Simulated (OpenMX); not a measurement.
## A series of single points on BaTiO$_{3}$

System: BaTiO$_{3}$ (P4mm, 5 atoms in the cell).
Method: Kohn-Sham DFT of a periodic cell, PBE, OpenMX 2013 PBE set, no spin polarisation (OpenMX 3.8.5).

The 7 runs differ only in the geometry, by an even scaling of the cell at fixed fractional positions. The structure derives from an entry of the Crystallography Open Database.

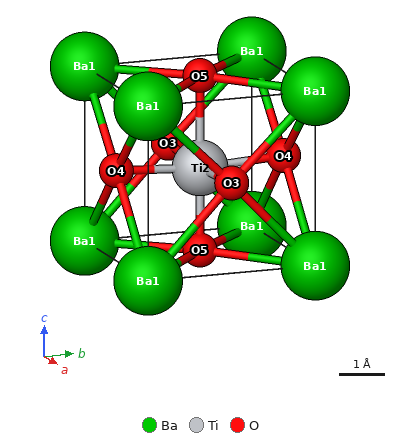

Figure 1. The structure of run 4 (ball-and-stick view of the cell of the calculation, seen slightly off an axis; atoms are numbered from 1 in the order of the input). An atom can appear more than once, as a periodic image.

### Input of run 4
```
System.CurrrentDirectory             ./
System.Name                          BaTiO3
DATA.PATH                            ./DFT_DATA13
level.of.stdout                      1
level.of.fileout                     0
Species.Number                       3
<Definition.of.Atomic.Species
  Ba  Ba10.0-s3p2d1          Ba_PBE13
  Ti  Ti7.0-s2p2d1           Ti_PBE13
  O   O6.0-s2p2              O_PBE13
Definition.of.Atomic.Species>

Atoms.Number                         5
Atoms.SpeciesAndCoordinates.Unit     FRAC
<Atoms.SpeciesAndCoordinates
    1  Ba    0.0000000000    0.0000000000    0.0000000000   5.000  5.000
    2  Ti    0.5000000000    0.5000000000    0.4900000000   6.000  6.000
    3  O     0.0000000000    0.5000000000    0.5170000000   3.000  3.000
    4  O     0.5000000000    0.0000000000    0.5170000000   3.000  3.000
    5  O     0.5000000000    0.5000000000    0.0190000000   3.000  3.000
Atoms.SpeciesAndCoordinates>

Atoms.UnitVectors.Unit               Ang
<Atoms.UnitVectors
     3.9998000000    0.0000000000    0.0000000000
     0.0000000000    3.9998000000    0.0000000000
     0.0000000000    0.0000000000    4.0180000000
Atoms.UnitVectors>

scf.XcType                           GGA-PBE
scf.SpinPolarization                 off
scf.ElectronicTemperature            580.226
scf.energycutoff                     400.0
scf.maxIter                          100
scf.EigenvalueSolver                 band
scf.Kgrid                            7 7 7
scf.Mixing.Type                      rmm-diisk
scf.Init.Mixing.Weight               0.05
scf.Min.Mixing.Weight                0.001
scf.Max.Mixing.Weight                0.3
scf.Mixing.History                   25
scf.Mixing.StartPulay                8
scf.criterion                        1.0e-8
scf.stress.tensor                    on
MD.Type                              nomd
Band.dispersion                      on
Band.Nkpath                          9
<Band.kpath
    6   0.000000  0.000000  0.000000    0.000000  0.500000  0.000000  G X
    6   0.000000  0.500000  0.000000    0.500000  0.500000  0.000000  X M
    9   0.500000  0.500000  0.000000    0.000000  0.000000  0.000000  M G
    6   0.000000  0.000000  0.000000    0.000000  0.000000  0.500000  G Z
    6   0.000000  0.000000  0.500000    0.000000  0.500000  0.500000  Z R
    6   0.000000  0.500000  0.500000    0.500000  0.500000  0.500000  R A
    9   0.500000  0.500000  0.500000    0.000000  0.000000  0.500000  A Z
    6   0.000000  0.500000  0.000000    0.000000  0.500000  0.500000  X R
    6   0.500000  0.500000  0.000000    0.500000  0.500000  0.500000  M A
Band.kpath>
```

Command:
```bash
openmx BaTiO3.dat -nt 1 > BaTiO3.std
```

Run 3 has the same physical settings and fractional positions; its lattice vectors (Å) are:
```
   3.972955    0.000000    0.000000
   0.000000    3.972955    0.000000
   0.000000    0.000000    3.991033
```

### Results, with one run withheld

| run | volume per atom (Å³) | free energy per atom, from the lowest run given (meV) | gap on the mesh (eV) |
| --- | --- | --- | --- |
| 1 | 12.085 | 66.51 | 1.62 |
| 2 | 12.342 | 39.48 | 1.58 |
| 3 | 12.599 | ? | ? |
| 4 | 12.856 | 7.45 | 1.50 |
| 5 | 13.113 | 0.95 | 1.46 |
| 6 | 13.371 | 0.00 | 1.43 |
| 7 | 13.628 | 3.98 | 1.39 |

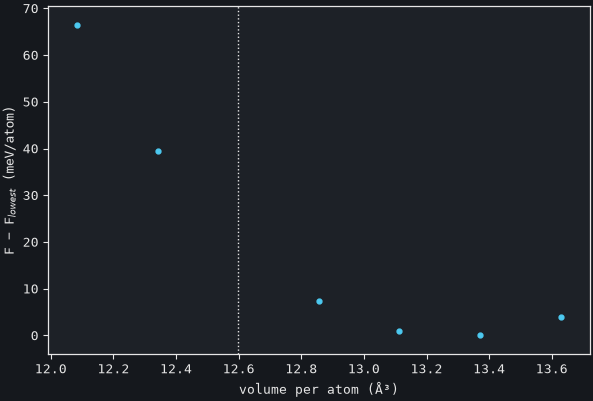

Figure 2. Free energy per atom of the runs given; the dotted line marks run 3.

What should run 3 give?

A cubic polynomial in V^(−2/3) (the Birch–Murnaghan form), fitted to the 6 runs given, misses them by at most 0.01 meV per atom. With x = V^(−2/3) − 0.18199 Å⁻², it reads F = 6.576 + 3659.1 x + 4.9176e+05 x² + 6.8022e+05 x³ (meV per atom). At run 3 it gives 20.05 meV per atom, and the run itself gives 20.06. The fit has its minimum at 13.289 Å³ per atom, where V d²F/dV² gives 165 GPa. Cell shape and fractional positions are held, so this is the stiffness under even scaling; the relaxed bulk modulus wasn't computed. The gap on the mesh goes, without turning, from 1.62 eV in run 1 to 1.39 eV in run 7; run 3 has 1.54 eV. These are gaps of this functional on this mesh, which can miss the band edges; they aren't the measured gap.

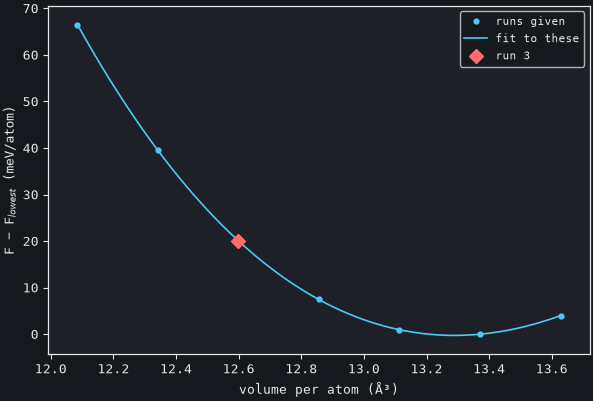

Figure 3. The fit and the withheld run.

### Some lines of the output (run 3)
```
[...]
  Cell_Volume =    425.117582647431 (Bohr^3)
        Total energy (Hartree) at MD = 1
   kloop=0
   kloop=1
   kloop=171
```

Notes: With a small basis of atomic orbitals these values can differ much from converged plane-wave results.

Wall times with 5 atoms in the input: PBE single point (6 runs), 3.3 to 4 min each; PBE band structure, 3.8 min. They ran on one thread of Arm Neoverse V1. The times give a sense of scale, and aren't a controlled comparison. The hosts were shared, so the times are rough.
